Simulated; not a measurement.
```xyz
9
Lattice="3.4940 0.0000 0.0000 -1.7470 3.0259 0.0000 0.0000 0.0000 32.6192" Properties=species:S:1:pos:R:3 pbc="T T T"
Te    1.7470    1.0086    7.5001
Mo    0.0000    2.0173    9.3053
Te    1.7470    1.0086   11.1107
Te    0.0000    2.0173   14.5044
Mo    1.7470    1.0086   16.3096
Te    0.0000    2.0173   18.1147
Te    1.7470    1.0086   21.5084
Mo    0.0000    2.0173   23.3139
Te    1.7470    1.0086   25.1190
```

Computed without spin polarisation.

The calculation used DFT PBEsol, scalar-relativistic, plane waves, PAW.

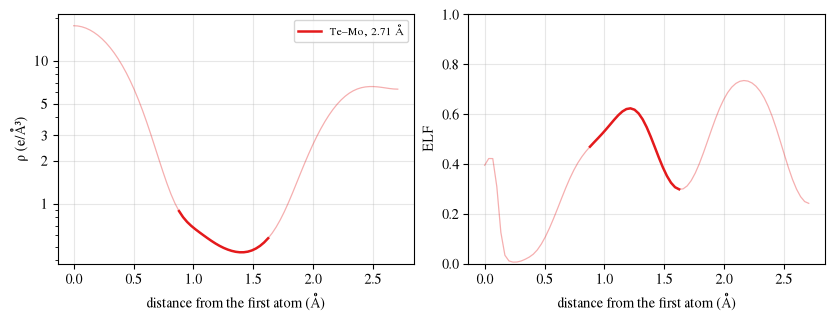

Te₂Mo (slab). Valence charge density (pseudo) and ELF along straight lines between neighbouring atoms. Thin, pale parts lie inside the atomic spheres.

The density is the valence pseudo-density of a PAW calculation; it isn't the true density close to the nuclei.

What can be read from the curves?

Te–Mo (2.71 Å): ρ is about 0.46 e/Å³ halfway; the ELF is about 0.55 at the midpoint.

Run time: the PBEsol single point behind this (9 atoms in its input) took 67 s of wall time on one thread of Arm Neoverse V1, with a peak memory of 0.63 GiB. The host was shared, so the time is rough. The program was a development build.
